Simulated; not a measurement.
Cd2SeS: space group P3m1 (No. 156), a = 4.298 Å, b = 4.298 Å, c = 7.008 Å, α = 90.00°, β = 90.00°, γ = 120.00°. Geometry: the structure of a calculation's input, shown in its standard cell. Forms under 0.4 % of the area are left out. Forms are taken in the Laue class: a face and its opposite count as one form.

> Which faces does the BFDH rule predict for this crystal?

The forms computed, by share of the surface:

```json
{"form": "{100}", "faces": "6", "d (Å)": "3.722", "share of area (%)": "51.5"}
{"form": "{001}", "faces": "2", "d (Å)": "7.008", "share of area (%)": "48.5"}
```

Widths along a, b and c stand as 1.00 : 1.00 : 0.46.

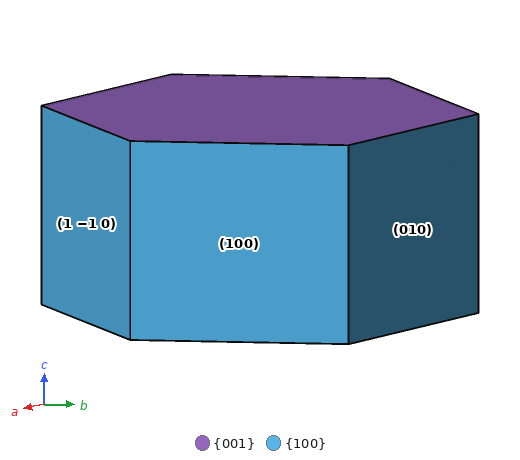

The computed shape, faces indexed. The rule is geometric and ignores bonding and growth conditions.

Timing: the PBE single point behind this (4 atoms in its input) took 13 s on one thread (processor not recorded). The program was a development build.
